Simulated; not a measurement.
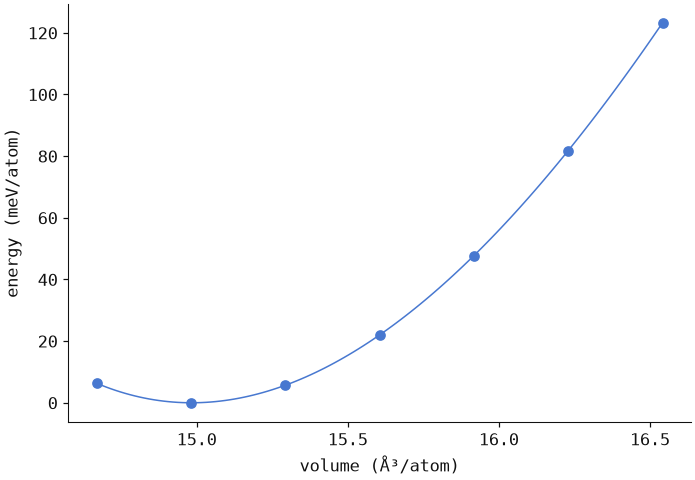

The figure shows the energy against volume for MoPt, space group P-6m2 (No. 187).

Starting cell:
```cif
data_structure
_symmetry_space_group_name_H-M 'P 1'
_symmetry_Int_Tables_number 1
_cell_length_a 2.8215
_cell_length_b 2.8215
_cell_length_c 4.5271
_cell_angle_alpha 90.000
_cell_angle_beta 90.000
_cell_angle_gamma 120.000
_cell_volume 31.21
loop_
_atom_site_label
_atom_site_type_symbol
_atom_site_fract_x
_atom_site_fract_y
_atom_site_fract_z
_atom_site_occupancy
Pt1 Pt 0.33333 0.66667 0.50000 1
Mo1 Mo 0.66667 0.33333 0.00000 1
```

Calculation: plane-wave DFT, no spin polarisation; energies at scaled volumes of the given cell, shape and fractions fixed, counted from the fit's minimum, third-order Birch-Murnaghan fit. Level: PBEsol.

k mesh 11×11×6; occupations Fermi–Dirac; smearing width 0.05 eV; potentials built-in PAW; wave cutoff 420 eV; density cutoff 1680 eV.

From this curve and the settings, what does the calculation give for the pressure at the same points?

The pressure falls from 6.58 GPa at volume 14.67 Å³/atom to −23.01 GPa at 16.54 Å³/atom, and changes sign near 14.98 Å³/atom.

| volume (Å³/atom) | pressure (GPa) |
| --- | --- |
| 14.67 | 6.58 |
| 14.98 | 0.05 |
| 15.29 | −5.75 |
| 15.61 | −10.89 |
| 15.92 | −15.44 |
| 16.23 | −19.46 |
| 16.54 | −23.01 |

Caveats: spin-orbit coupling left out, heavy elements; the atomic fractions, and in a volume scan the shape, are frozen while scaling, which makes layered, chain and framework solids too stiff.

Cost: a run of the PBEsol equation of state behind this (2 atoms in its input) took 24 s of wall time on one thread of Intel Xeon at 2.3 GHz. The host was shared, so the time is rough. The program was a development build.
